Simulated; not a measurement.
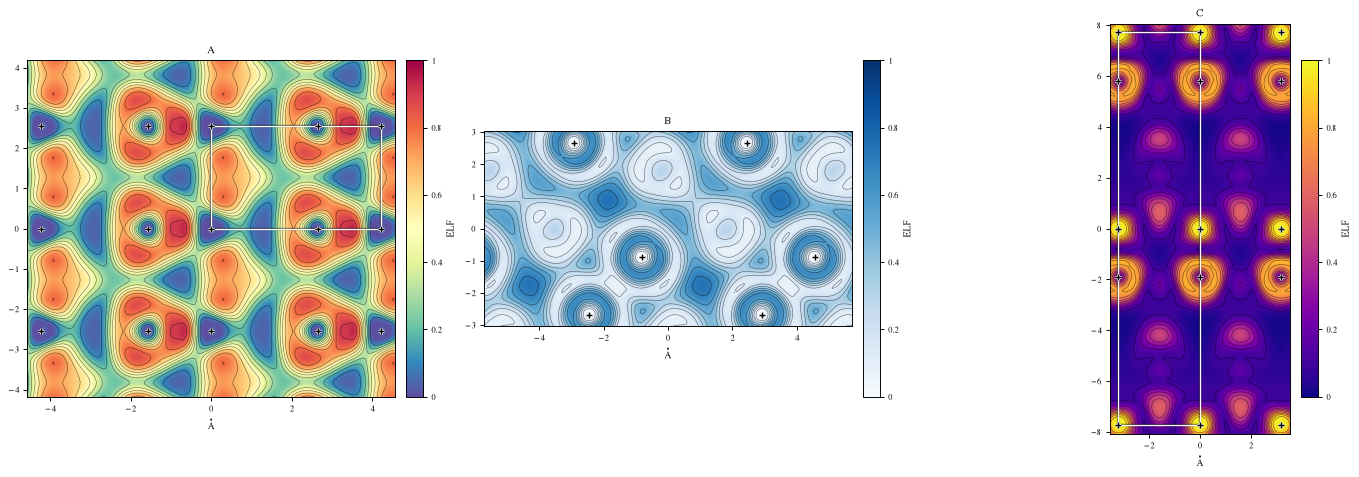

The ELF of 3 systems, each on a plane through atoms (crosses mark nuclei in the plane).

The calculation used an electronic-structure code, DFT r2SCAN, scalar-relativistic, plane waves, PAW.

System 1: Ti, the (111) plane of the conventional cell. Space group P6/mmm; a cell that goes back to a database of computed crystals (as listed there, or changed since), not necessarily the ambient phase; computed without spin polarisation.

```yaml
crystal:
  lattice:
    - [4.18550, 0.00000, 0.00000]
    - [-2.09275, 3.62475, 0.00000]
    - [0.00000, 0.00000, 3.36445]
  atoms:
    - { symbol: Ti, position: [0.00000, 0.00000, 0.00000] }
    - { symbol: Ti, position: [0.33333, 0.66667, 0.50000] }
    - { symbol: Ti, position: [0.66667, 0.33333, 0.50000] }
```

System 2: BN, the (11̄0) plane of the conventional cell. Space group P6₃mc; a cell that goes back to a database of computed crystals (as listed there, or changed since), not necessarily the ambient phase; computed pressure about −5 GPa in this cell.

System 3: CoO, the (010) plane of the conventional cell. Space group R3m; a cell that goes back to a database of computed crystals (as listed there, or changed since), not necessarily the ambient phase; spin-polarised.

```
Co O
1.0
     3.20599    0.00000    0.00000
    -1.60300    2.77647    0.00000
     0.00000    0.00000   15.43639
Co O
6 6
Cartesian
  1.6030 0.9255 5.1358
  0.0000 1.8510 10.2814
  0.0000 0.0000 15.4268
  0.0000 1.8510 2.5632
  0.0000 0.0000 7.7086
  1.6030 0.9255 12.8540
  0.0000 1.8510 0.6528
  0.0000 0.0000 5.7982
  1.6030 0.9255 10.9436
  1.6030 0.9255 3.2254
  0.0000 1.8510 8.3710
  0.0000 0.0000 13.5164
```

Which map belongs to which system?

Answer. Panel A is system 2, BN: the plane holds B and N. B–N (1.58 Å): the ELF peaks at about 0.95 between the atoms: a shared but strongly polarised pair. Panel B is system 1, Ti: the plane holds Ti. Ti–Ti (2.42 Å): the ELF is about 0.05 at the midpoint; no shared electron pair shows on this line. Panel C is system 3, CoO: the plane holds Co and O. Co–O (1.91 Å): the ELF peaks at about 0.85 in the valence shell of O, 0.6 Å from its nucleus, and is about 0.20 at the midpoint: no shared electron pair shows on this line.

Cost: of two of the runs behind this (r2SCAN single point; inputs of 3 to 4 atoms), the shorter took 10 s of wall time and the longer 75 s, on 1 to 2 threads of Intel Xeon at 2.5 GHz (Skylake/Cascade Lake). Launch command of the longer: `dft run input.yaml --threads 1 --pin off --max-ram 2560MiB --backend cpu --events-out ev --progress --plain --runs-dir out`. The hosts were shared, and the program was a development build.
